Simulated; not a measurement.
## A series of single points on MgO

System: MgO (P-6m2, 2 atoms in the cell).
Method: DFT r2SCAN, scalar-relativistic, plane waves, PAW, no spin polarisation.

The 8 runs differ only in the geometry, by a strain of the cell at fixed fractional positions. Against run 5, the strain is εxx = η and εyy = η. The structure derives from a Materials Project entry.

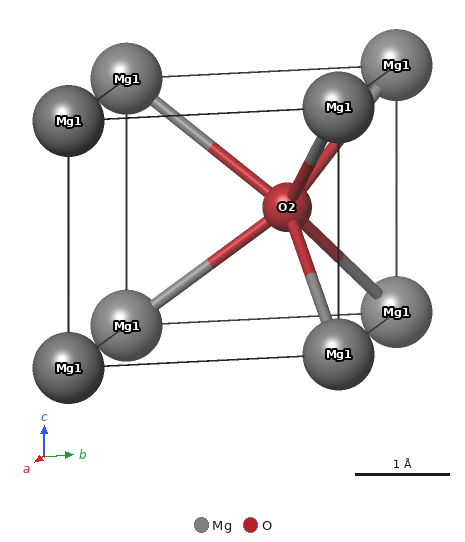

Figure 1. The structure of run 5 (ball-and-stick view of the cell of the calculation, seen slightly off an axis; atoms are numbered from 1 in the order of the input).

## Input of run 5
```yaml
crystal:
  lattice:
    - [3.0481966873, 0.0, 0.0]
    - [-1.5240983436, 2.6398157669, 0.0]
    - [0.0, 0.0, 2.67968]
  atoms:
    - { symbol: Mg, position: [0.0, 0.0, 0.0] }
    - { symbol: O, position: [0.3333333333, 0.6666666667, 0.5] }
basis:
  ecutwfc: 500
kpoints:
  mp_grid: { grid: [9, 9, 8] }
hamiltonian:
  xc: r2scan
scf:
  occupations: { method: gaussian, width: 0.05 }
output:
  forces: true
  stress: true
  eigenvalues: true
```

Command:
```bash
dft run input.yaml --threads 1 --pin off --max-ram 1228MiB --backend cpu --events-out ev --progress --plain --runs-dir out
```

Run 3 differs from it as follows:
```diff
-    - [3.0481966873, 0.0, 0.0]
-    - [-1.5240983436, 2.6398157669, 0.0]
+    - [2.7176693356, 0.0, 0.0]
+    - [-1.3588346678, 2.3535706838, 0.0]
```

## Results, with one run withheld

| run | strain parameter η (%) | free energy per atom, from the lowest run given (meV) | pressure (GPa) | gap on the mesh (eV) |
| --- | --- | --- | --- | --- |
| 1 | −18.0723 | 716.61 | 75.29 | 4.39 |
| 2 | −14.4578 | 336.75 | 43.91 | 4.60 |
| 3 | −10.8434 | ? | ? | ? |
| 4 | −7.2289 | 0.00 | 5.82 | 4.26 |
| 5 | 0.0000 | 40.34 | −12.79 | 3.01 |
| 6 | 3.6145 | 153.33 | −17.84 | 2.27 |
| 7 | 7.2289 | 309.94 | −21.04 | 1.56 |
| 8 | 10.8434 | 499.75 | −22.89 | 0.91 |

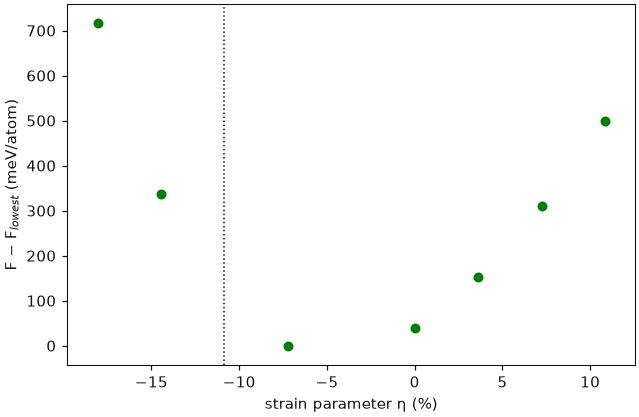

Figure 2. Free energy per atom of the runs given; the dotted line marks run 3.

What should run 3 give?

A cubic polynomial in the coordinate, fitted to the 7 runs given, misses them by at most 7.95 meV per atom. With x = η + 2.5817, it reads F = −13.176 + 12.477 x + 2.7948 x² − 0.066786 x³ (meV per atom). At run 3 it gives 112.16 meV per atom, and the run itself gives 109.00. The fit has its minimum at η = −4.6592 %. The gap on the mesh lies between 0.91 eV (run 8) and 4.60 eV (run 2); run 3 has 4.53 eV. These are gaps of this functional on this mesh, which can miss the band edges; they aren't the measured gap.

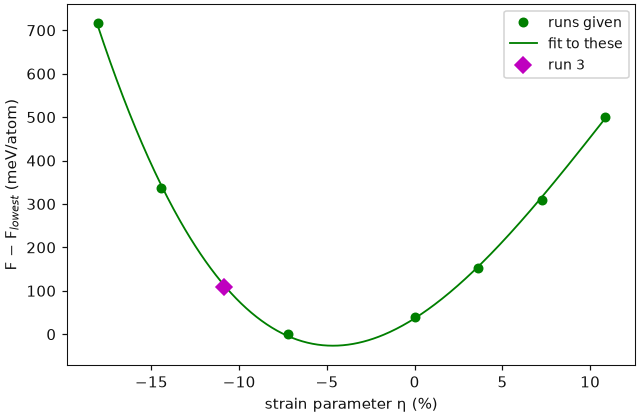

Figure 3. The fit and the withheld run.

## Output, shortened to warnings, some set-up lines, iterations and results (run 3)
```
Basis set: ecut = 500 eV, 405 PW (Γ), exchange–correlation on 80×80×80 points (64 copies of the dense FFT grid, shifted against one another)
Symmetry: 12 space group operations
k-points: 60 of 648 (time reversal used)
Initial density: superposition of atomic densities (neutral atoms: chi_scale 0, normalization atom), corrected by the library's trained network
[...]
SCF iter   1: F=—  HF=-2497.226815 eV  |F-HF|=—  |Δ(HF+E_count)|=         —  Δρ=1.09e-2  dr2=1.15e-2  dr2_τ=8.73e-2  ethr=1.77e-3  ⟨swp⟩=5.7  Hψ=4351  notcnv=0
SCF iter   2: F=—  HF=-2497.329822 eV  |F-HF|=—  |Δ(HF+E_count)|=   1.03e-1  Δρ=4.74e-3  dr2=1.72e-3  dr2_τ=2.11e-4  ethr=7.19e-5  ⟨swp⟩=2.1  Hψ=1923  notcnv=0
SCF iter   3: F=—  HF=-2497.330093 eV  |F-HF|=—  |Δ(HF+E_count)|=   2.71e-4  Δρ=1.34e-3  dr2=8.96e-5  dr2_τ=1.49e-5  ethr=1.07e-5  ⟨swp⟩=3.0  Hψ=1272  notcnv=0
SCF iter   4: F=—  HF=-2497.330107 eV  |F-HF|=—  |Δ(HF+E_count)|=   1.35e-5  Δρ=5.01e-4  dr2=3.81e-5  dr2_τ=3.92e-6  ethr=5.60e-7  ⟨swp⟩=2.4  Hψ=1047  notcnv=0
SCF iter   5: F=—  HF=-2497.330096 eV  |F-HF|=—  |Δ(HF+E_count)|=   1.12e-5  Δρ=5.12e-5  dr2=2.59e-7  dr2_τ=2.74e-8  ethr=2.38e-7  ⟨swp⟩=2.1  Hψ=890  notcnv=0
SCF iter   6: F=-2497.330096 eV  HF=-2497.330096 eV  |F-HF|=1.72e-9  |Δ(HF+E_count)|=   3.24e-7  Δρ=1.18e-5  dr2=8.07e-9  dr2_τ=1.60e-9  ethr=6.25e-10  ⟨swp⟩=5.7  Hψ=3392  …
SCF 1 converged in 6 iterations: F = -2497.330096 eV  dr2 = 8.07e-9
SCF converged after 6 iterations
Free energy (F): -2497.330096 eV
Harris-Foulkes:  -2497.330096 eV  (|F-HF|=1.72e-9)
Internal energy: -2497.330096 eV  (E = F + TS)
E sigma→0 (E₀):  -2497.330096 eV
Fermi energy:    12.074723 eV
--- Per-component energies (eV) ---
  E_band       = -293.375353
  E_kinetic    = 259.586241
  E_local      = -1554.514641  (includes V_loc(G=0)·N_el)
  E_nonlocal   = 142.857483
  E_hartree    = 539.063755
  E_xc         = -104.126884
  E_vxc        = -150.176052  (∫ρ·V_xc dr)
  E_paw        = -455.783350  (= ΣΔE_a)
  E_vpaw       = -78.858868  (= ΣTr[D̂ρ^β])
  E_aug_tail   = 0.001148  (compensation charges beyond the density's cutoff)
  E_vtau       = 9.603109  (kinetic-family band-sum trace: ∫τ·v_τ [+ j·A + Jᵃ·Aᵃ] dr)
  E_ewald      = -1324.355699
  E_core_change = -0.058149  (= ΣΔE_core)
  E_smearing   = -0.000000  (= −TS)
  E_closure    = -0.000000  (closes the sum)
  Σ components = -2497.330096   (vs F -2497.330096, Δ=0.00e0)
--- Forces (eV/Å), atoms counted from 1 ---
  atom   1  Mg     0.00000000    -0.00000000    -0.00000000
  atom   2  O     -0.00000000    -0.00000000    -0.00000000
  max |Σ_I F_I| component: 1.48e-16 eV/Å
--- Stress (GPa, compression-positive) ---
       37.700815       0.000000       0.000000
       -0.000000      37.700815       0.000000
        0.000000       0.000000     -10.632389
  P = ⅓ Tr σ = 21.5897 GPa (215.897 kbar)
```

Cost: 8 timed runs behind this (r2SCAN single point; inputs of 2 atoms) needed 2.8 to 5.5 s of wall time each (median 3.7 s), on one thread (processor not recorded). The program was a development build.
